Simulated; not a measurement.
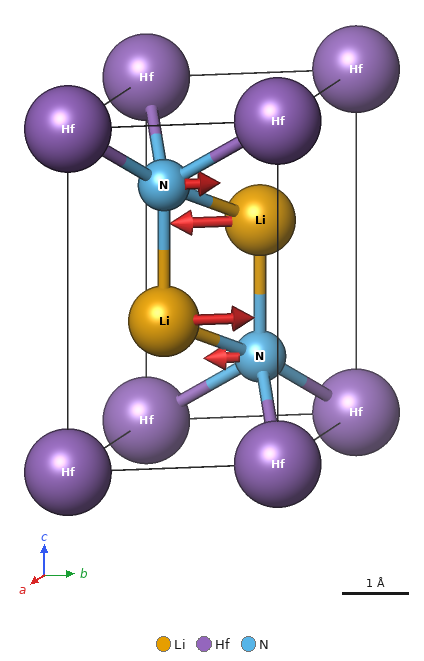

Normal modes of crystalline Li2HfN2, space group P-3m1 (No. 164), at the zone centre. The optical levels lie at 182 (×2), 404, 415 (×2), 441 (×2), 482, 512, 530 (×2), 630 cm⁻¹. One mode is drawn. Displacements are drawn as red arrows; their common scale and sign are arbitrary. A ball-and-stick model of the cell of the calculation, seen slightly off an axis.

Theory: DFT PBE, scalar-relativistic, plane waves, PAW. Set-up: plane-wave cutoff 420 eV; k-point mesh 9 × 9 × 6; occupations fixed; no spin polarisation.

Frequencies are those without the non-analytic (LO–TO) term.

**Which of these frequencies is the drawn mode's?**

The level at 530 cm⁻¹. This is the E_g mode (doubly degenerate; one member of the set is drawn), optical level 7 of 8, counted from below, Raman-active by symmetry. The Hf atoms stay at rest; atoms of one kind move against one another, with no net shift of any sublattice; it stretches short Li–N bonds (2.08 Å); the kinetic energy is shared as Li 60 %, N 40 %.

Cost: the PBE phonon run behind this took 3.8 min on one thread (processor not recorded). The program was a development build.
